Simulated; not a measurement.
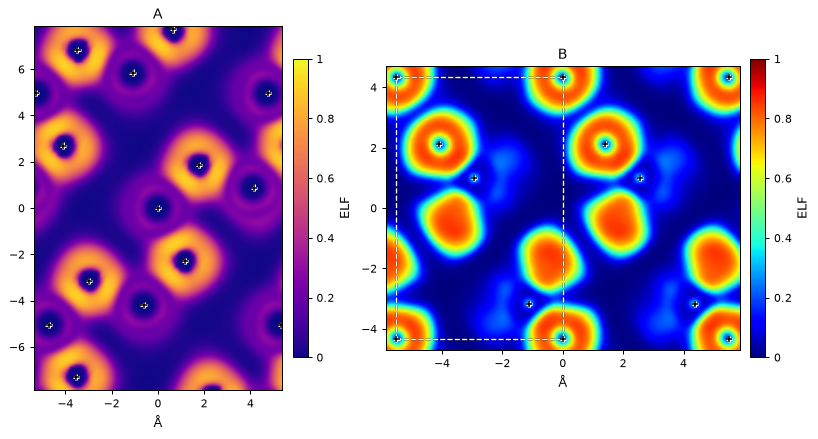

The ELF of 2 systems, each on a plane through atoms (crosses mark nuclei in the plane).

Theory: DFT PBE, scalar-relativistic, plane waves, PAW.

System 1: In18P17 (cell charge +2, with a compensating background) (cell with a defect), the (11̄0) plane of the calculation cell. Spin-polarised.

```
In P
1.0
     0.00000   -7.28548    6.90505
     6.30941    3.64274    6.90505
    -6.30941    3.64274    6.90505
In P
18 17
Direct
  0.70063 0.36600 0.36701
  0.38634 0.38867 0.72370
  0.72201 0.72320 0.05416
  0.05749 0.38906 0.05431
  0.38630 0.72267 0.38978
  0.72200 0.05313 0.72421
  0.05768 0.72222 0.72316
  0.39028 0.05679 0.05787
  0.05747 0.05324 0.39016
  0.44186 0.10972 0.44507
  0.11516 0.11034 0.78115
  0.44181 0.44408 0.11081
  0.77772 0.10897 0.11010
  0.12329 0.44109 0.44215
  0.44455 0.78062 0.78157
  0.77109 0.43634 0.80658
  0.11511 0.78014 0.11137
  0.77131 0.80472 0.43757
  0.51139 0.51593 0.84514
  0.85046 0.84429 0.17777
  0.17726 0.51601 0.18042
  0.51150 0.84408 0.51690
  0.85049 0.17665 0.84537
  0.18101 0.84686 0.84790
  0.51509 0.18144 0.18245
  0.17729 0.17940 0.51703
  0.56650 0.23283 0.57450
  0.23775 0.23559 0.90505
  0.56648 0.57350 0.23387
  0.90784 0.23246 0.23352
  0.23557 0.56975 0.57084
  0.56910 0.90410 0.90512
  0.90451 0.57080 0.90358
  0.23771 0.90399 0.23666
  0.90443 0.90253 0.57181
```

System 2: SiO2, the (110) plane of the conventional cell. Space group P1; changed on purpose from its base cell (atom 1 (Si) moved -0.050 A towards its neighbour atom 4 (O) at 1.625 A); not relaxed (largest force 1.9 eV/Å).

**Which map belongs to which system?**

Panel A is system 1, In18P17: the plane holds In and P. In–P (2.56 Å): the ELF peaks at about 0.90 in the valence shell of P, 0.9 Å from its nucleus, and is about 0.55 at the midpoint. Panel B is system 2, SiO2: the plane holds Si and O. Si–O (1.61 Å): the ELF peaks at about 0.85 between the atoms; a short, strongly polar bond.

Wall times: PBE single point (9 atoms), 8.8 s on 2 threads of Intel Xeon 6975P-C (Granite Rapids); PBE relaxation (35 atoms), 54 s on 4 threads of AMD EPYC 9R45 (Zen 5). Launch command of the longer: `dft run input.yaml --threads 4 --pin off --max-ram 10240MiB --backend cpu --events-out ev --progress --plain --runs-dir out`. The times give a sense of scale, and aren't a controlled comparison. The hosts were shared, and the program was a development build.
